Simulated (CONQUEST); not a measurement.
# Run report: CsH, single-point calculation

The run: single-point calculation of CsH (4 atoms in the cell). Method and program: Kohn-Sham DFT of a periodic cell, PBEsol, PseudoDojo NC PBEsol, no spin polarisation (CONQUEST 1.3).

The structure derives from an entry of the Crystallography Open Database. It belongs to a series of runs on one base structure; here: atoms moved at random by about 0.05 A.

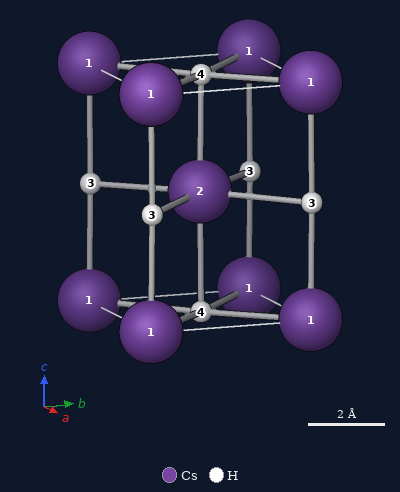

Fig. 1: The structure (ball-and-stick view of the cell of the calculation, seen slightly off an axis; atoms are numbered from 1 in the order of the input). An atom can appear more than once, as a periodic image. Near neighbours in the periodic cell (some may lie outside the picture): Cs has 6 H at 3.13 to 3.24 Å; H has 6 Cs at 3.13 to 3.24 Å.

## Summary

| quantity | value |
| --- | --- |
| outcome | converged |
| space group (tolerance 0.01 Å) | P1 (1) |
| electrons treated | 20 |
| free energy | −1303.4920 eV |
| gap on the k-point mesh | 2.08 eV |
| pressure | −0.21 GPa |
| largest force (length of the vector) | 0.036 eV/Å |
| hardware | 1 thread of Intel Xeon @ 2.90GHz (Ice Lake), 16 GiB of memory available, shared host |
| wall time | 73 s |
| peak memory | 1.4 GiB |

## Input
```
IO.Title CsH
IO.Coordinates coords.dat
IO.FractionalAtomicCoords T
IO.Iprint 2
IO.Iprint_init 1
General.NumberOfSpecies 2
General.PseudopotentialType hamann
AtomMove.TypeOfRun static
AtomMove.FullStress T
Grid.GridCutoff 120
DM.SolutionMethod diagon
Diag.MPMesh T
Diag.GammaCentred T
Diag.MPMeshX 6
Diag.MPMeshY 6
Diag.MPMeshZ 4
Diag.kT 0.00183747
minE.SCTolerance 1e-6
SC.MaxIters 100
IO.AtomChargeOutput T
%block ChemicalSpeciesLabel
1 132.910 Cs
2 1.010 H
%endblock
```

Run as:
```bash
OMP_NUM_THREADS=1 Conquest
```

## Log
```
Simulation cell dimensions:     8.5199 a0 x     8.5199 a0 x    12.0489 a0

      Atomic coordinates (a0)
         Atom         X         Y         Z  Species
            1    0.0687    8.4877    0.0705        1
            2    4.3286    4.2278    6.0950        1
            3    0.0378    0.0424    5.9934        2
            4    4.2977    4.3024   12.0178        2

         Monkhorst-Pack mesh:   6 x   6 x   4 gamma-centred
        This calculation includes non-local pseudopotentials,
         with a maximum core radius of     12.36898661

    Job title: CsH
    Job to be run: static calculation

    Ground state search:
      Support functions represented with PAO basis
      1:1 PAO to SF mapping
      Non-spin-polarised electrons
      Solving for the K matrix using diagonalisation
      Using Fermi-Dirac smearing

    Integration grid size:     48 x   48 x   60

    Integration grid spacing:  0.177 a0 x 0.177 a0 x 0.201 a0

    Number of species:  2
    --------------------------------------------------------
    |   #  mass (au)  Charge (e)  SF Rad (a0)  NSF  Label  |
    --------------------------------------------------------
    |   1    132.910       9.000       12.651   14  Cs     |
    |   2      1.010       1.000        7.029    5  H      |
    --------------------------------------------------------
          SCF tolerance:                 0.00000100
          SCF iterations:               100

    LibXC version:  6. 2. 2
    Using the GGA functional Perdew, Burke & Ernzerhof SOL
    Using the GGA functional Perdew, Burke & Ernzerhof SOL

           radial cut-off to be used is taken to be max PAO cut-off radius for this species:   12.368987

           greatest ang. mom. for making density from PAOs:  2

           radial cut-off to be used is taken to be max PAO cut-off radius for this species:    6.727264

           greatest ang. mom. for making density from PAOs:  1
    Minimum blocs/proc is     2160. Maximum blocs/proc is     2160
    set_atom_dens: In set_atomic_density, electrons :      20.000000000000
 matrix_size & matrix_size_padH =           38          38

    Screened ion int: energy:     -32.517720568755 Ha

    new_SC_potl: Starting.  Tolerance:  0.10000E-05

    PulayMixSC: Starting Pulay mixing, A_up =  0.500 A_dn =  0.500
    PulayMixSC: Spin non-polarised calculation.
          Harris-Foulkes Energy            :       -47.966421330908346 Ha
          (TS=0 as O(N) or entropic contribution is negligible)
          DFT Total Energy                 :       -47.850695478850000 Ha
          Total number of electrons        :        19.999999999999833
    PulayMixSC: Pulay iteration     1 residual:              0.68768E-02
          Harris-Foulkes Energy            :       -47.902088354302535 Ha
          (TS=0 as O(N) or entropic contribution is negligible)
          DFT Total Energy                 :       -47.901676638643167 Ha
          Total number of electrons        :        20.000027187174247
    PulayMixSC: Pulay iteration     2 residual:              0.98732E-03
          Harris-Foulkes Energy            :       -47.902086867349084 Ha
          (TS=0 as O(N) or entropic contribution is negligible)
          DFT Total Energy                 :       -47.902424868455498 Ha
          Total number of electrons        :        20.000068358634575
    PulayMixSC: Pulay iteration     3 residual:              0.64821E-03
          Harris-Foulkes Energy            :       -47.902449997375356 Ha
          (TS=0 as O(N) or entropic contribution is negligible)
          DFT Total Energy                 :       -47.902446160095963 Ha
          Total number of electrons        :        20.000117203265908
    PulayMixSC: Pulay iteration     4 residual:              0.47864E-04
          Harris-Foulkes Energy            :       -47.902448817732015 Ha
          (TS=0 as O(N) or entropic contribution is negligible)
          DFT Total Energy                 :       -47.902448708448006 Ha
          Total number of electrons        :        20.000118622644333
    PulayMixSC: Pulay iteration     5 residual:              0.13247E-04
          Harris-Foulkes Energy            :       -47.902448836932919 Ha
          (TS=0 as O(N) or entropic contribution is negligible)
          DFT Total Energy                 :       -47.902448837077259 Ha
          Total number of electrons        :        20.000118613616102
    PulayMixSC: Pulay iteration     6 residual:              0.83203E-06
    PulayMixSC: Reached SCF tolerance of  0.83203E-06 after      6 iterations
      | Number of electrons      =        20.000119
      |* band energy as 2Tr[K.H] =       -11.435407385114695 Ha
      |  screened ion-ion energy =       -32.517720568755450 Ha
      |  Ha correction           =         0.259274667575512 Ha
      |  XC correction           =        -4.208594884692670 Ha
      |* Harris-Foulkes energy   =       -47.902448836932919 Ha
      |* DFT total energy        =       -47.902448837077259 Ha
      |  estimated accuracy      =         0.000000000144340 Ha

    force: Forces on atoms (Ha/a0)
    force:  Atom   X              Y              Z
    force:     1  -0.0001136018   0.0003647363  -0.0005764553
    force:     2  -0.0001136018   0.0003647363  -0.0005764553
    force:     3   0.0001479934  -0.0003856762   0.0005315173
    force:     4   0.0001479934  -0.0003856762   0.0005315173

    force: Maximum force :        0.00057646(Ha/a0) on atom         1 in z direction
    force: Force Residual:        0.00068242 Ha/a0
    force: Total stress:          0.22219189    -0.01438079     0.00414187 GPa
                            -0.01438079     0.22307962    -0.00489428
                             0.00414187    -0.00489428     0.18563623
    force: Average pressure:     -0.21030258 GPa

    force: Finished force
    get_E_and_F: Change in energy during last step of electronic optimisation: -0.19201E-07

    BIBLIOGRAPHY: Please consider citing the following references in the conquest.bib file

    CONQUEST:         Bowler2002pt, Miyazaki2004, Nakata2020
    Basis:            Bowler2019
    DM:               Bowler:2006xr
    Pseudopotentials: Hamann2013, Bowler2019
    XC references from LibXC:
```

## File coords.dat
```
    8.5198544913     0.0000000000     0.0000000000
    0.0000000000     8.5198544913     0.0000000000
    0.0000000000     0.0000000000    12.0488937706
4
  0.0080620000   0.9962300000   0.0058550000 1 T T T
  0.5080620000   0.4962300000   0.5058550000 1 T T T
  0.0044335000   0.0049805000   0.4974235000 2 T T T
  0.5044335000   0.5049805000   0.9974235000 2 T T T
```

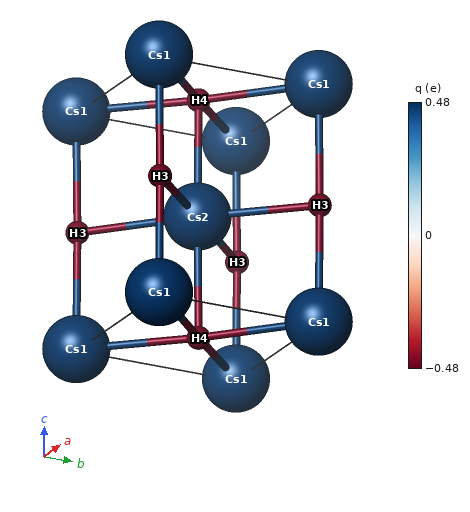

Fig. 2: Mulliken charges, as the colour of each atom (ball-and-stick view of the cell of the calculation, seen at an oblique angle; atoms are numbered from 1 in the order of the input). By element: Cs +0.46 and H −0.46 e.
